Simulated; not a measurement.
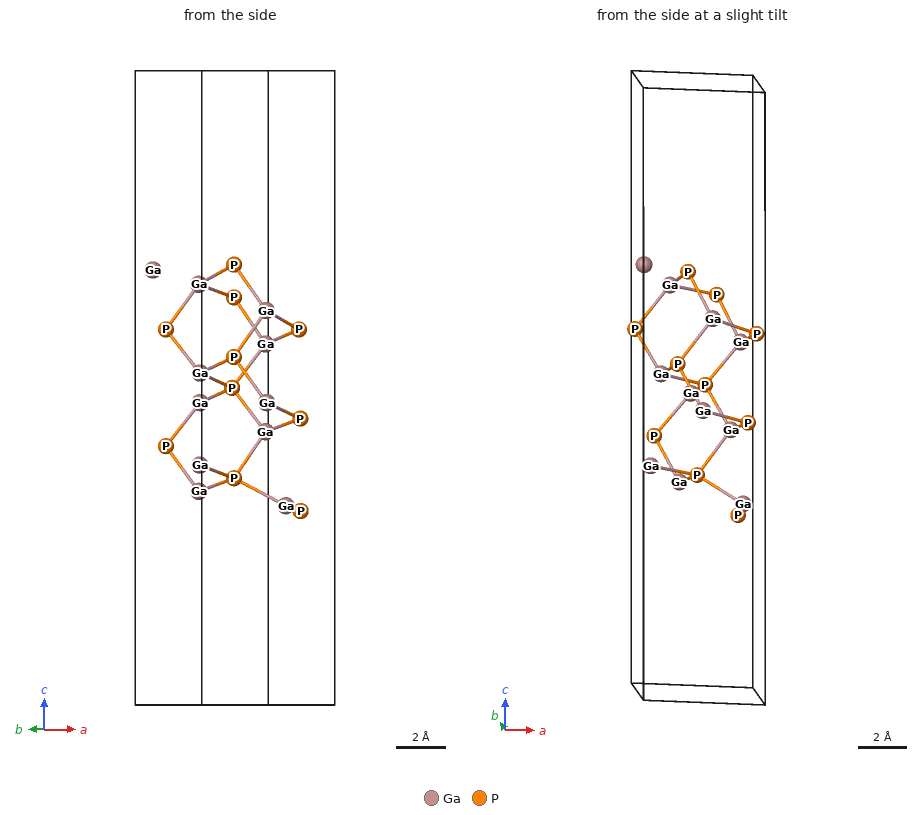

A ball-and-stick picture of a periodic slab, seen from the side and from the side at a slight tilt. The surface normal points up in side views; the box is the simulation cell.

The cell holds 10 Ga, 9 P. The slab was cut from bulk GaP (F-43m).

How is each face terminated?

The top face ends in Ga and P, the bottom face in Ga and P. The two faces are alike.

How far apart are the outermost atoms along the normal?

About 10 Å from the lowest to the highest atom, with about 16 Å of vacuum to the next image.

Name the surface by its Miller indices.

(2 1 0).

Origin of the cell: a structure based on an entry of the Crystallography Open Database, from which, or from its relaxed cell, a slab was cut. The atoms were relaxed in a fixed cell with DFT PBEsol, scalar-relativistic, plane waves, PAW.

Timing: the PBEsol relaxation behind this (19 atoms in its input) needed 21 min of wall time on 2 threads of Intel Xeon Platinum 8259CL (Skylake/Cascade Lake), with a peak memory of 2.2 GiB. The host was shared, and the program was a development build.
